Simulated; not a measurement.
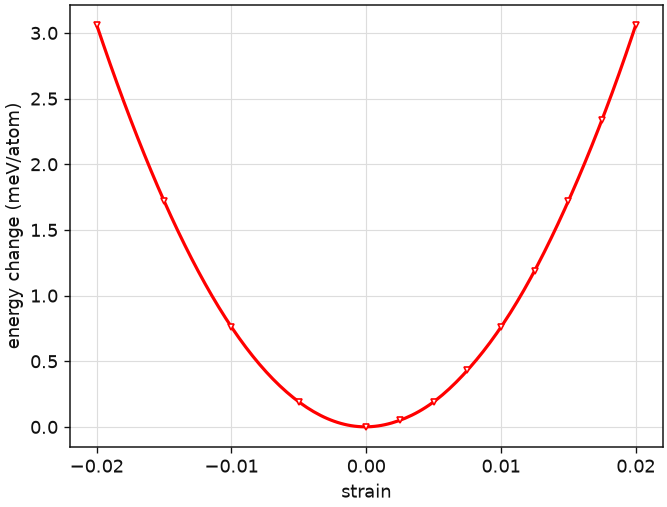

The picture above shows the energy change against strain for AlN, space group F-43m (No. 216).

The given structure:
```
CELL_PARAMETERS angstrom
0.00000 2.18490 2.18490
2.18490 0.00000 2.18490
2.18490 2.18490 0.00000
ATOMIC_POSITIONS crystal
Al 0.00000 0.00000 0.00000
N 0.75000 0.75000 0.75000
```

Computed with an electronic-structure code: homogeneous strain of a crystal along one Voigt pattern with engineering shear, fractional coordinates fixed, by plane-wave density functional theory with PAW datasets, free energies less that of the undisturbed cell, pressure positive in compression; scalar-relativistic. Level: r2SCAN, no spin polarisation.

```tsv
setting	value
wave cutoff	500 eV
k mesh	10×10×10
occupations	Gaussian
smearing width	0.05 eV
k shift	(0, 0, 0) (mesh steps)
start	relaxed
strain pattern	(0, 0, 0, 1, 0, 0) (xx yy zz yz xz xy with engineering shear)
```

The points at strain −0.015, −0.005, 0.01 and 0.02 follow from computed ones by symmetry.

From this curve and the settings, what does the calculation give for the tensile stress summed over the strain pattern, pressure and gap on the k mesh at the same points?

The tensile stress summed over the strain pattern rises from −4.691 GPa at strain −0.0200 to 4.691 GPa at 0.0200, and changes sign near 0.0000. The pressure goes from 0.102 GPa at strain −0.0200 to 0.102 GPa at 0.0200, not monotonically, with a low of −0.003 GPa at 0.0000. The gap on the k mesh stays open and runs from 3.877 eV at strain −0.0200 to 3.877 eV at 0.0200, with its largest value, 3.941 eV, at 0.0000.

| strain | tensile stress summed over the strain pattern (GPa) | pressure (GPa) | gap on the k mesh (eV) |
| --- | --- | --- | --- |
| −0.0200 | −4.691 | 0.102 | 3.877 |
| −0.0150 | −3.518 | 0.056 | 3.895 |
| −0.0100 | −2.345 | 0.023 | 3.912 |
| −0.0050 | −1.172 | 0.004 | 3.927 |
| 0.0000 | 0.000 | −0.003 | 3.941 |
| 0.0025 | 0.586 | −0.001 | 3.934 |
| 0.0050 | 1.172 | 0.004 | 3.927 |
| 0.0075 | 1.759 | 0.012 | 3.919 |
| 0.0100 | 2.345 | 0.023 | 3.912 |
| 0.0125 | 2.931 | 0.038 | 3.903 |
| 0.0150 | 3.518 | 0.056 | 3.895 |
| 0.0175 | 4.105 | 0.077 | 3.886 |
| 0.0200 | 4.691 | 0.102 | 3.877 |

Run times: 9 of the runs behind this (r2SCAN single point; inputs of 2 atoms) needed 1.4 to 14 s of wall time each (median 11 s), on 1 to 2 threads of Intel Xeon at 2.5 GHz (Skylake/Cascade Lake) or virtual AMD Turin (Zen 5). Launch command of the longest: `dft run input.yaml --threads 1 --pin off --max-ram 2560MiB --backend cpu --events-out ev --progress --plain --runs-dir out`. The hosts were shared, and the program was a development build.
